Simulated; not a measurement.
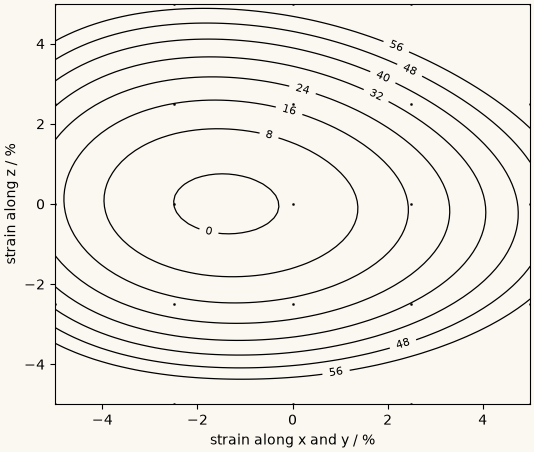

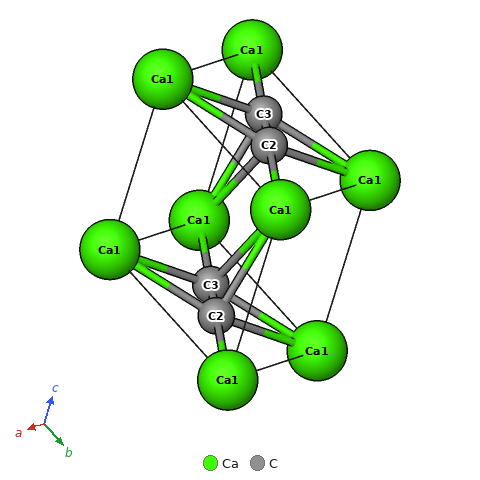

Energy landscape of CaC2 (I4/mmm, No. 139; 3 atoms in the cell). The cell is strained homogeneously, by one strain along x and y and another along z, with fractional coordinates fixed (x along [1 0 0], z along [0 0 1] of the conventional cell). The first coordinate is: strain along x and y; the second: strain along z. The scan uses a 5 × 5 grid. All energies are given in meV/atom relative to the lowest grid point. The reference cell is the one listed in the database, not relaxed at this level. Level of theory: DFT PBEsol, scalar-relativistic, plane waves, PAW. Settings: cutoff 420 eV, k-mesh 10×10×10, gaussian smearing 0.05 eV, no spin polarisation.

Drawn: contour lines labelled in meV/atom (none above 56), dots at the grid points. Between grid points the surface is interpolated. The second picture is the structure at the lowest point

### Where are the wells?

The lowest grid point is at strain along x and y = −2.5 %, strain along z = 0.0 %. The bottom of the well lies between grid points, at about strain along x and y = −1.4 %, strain along z = 0.0 %, about 1.7 meV/atom lower on the interpolated surface. No other kind of well shows on this grid. The highest grid point, strain along x and y = 5.0 %, strain along z = −5.0 %, lies 115 meV/atom above the lowest. Round the minimum the two coordinates are weakly coupled (coupling 0.06 in units of the two stiffnesses). The gap on the k-mesh is 1.0 eV at the lowest point and runs from 0.5 to 1.8 eV over the map.

The values on the grid:

| strain along z ↓, strain along x and y → | −5.0 | −2.5 | 0.0 | 2.5 | 5.0 |
| --- | --- | --- | --- | --- | --- |
| 5.0 | 75 | 59 | 63 | 82 | 112 |
| 2.5 | 33 | 16 | 18 | 36 | 64 |
| 0.0 | 18 | 0 | 1 | 17 | 43 |
| −2.5 | 38 | 19 | 18 | 32 | 58 |
| −5.0 | 101 | 80 | 79 | 92 | 115 |
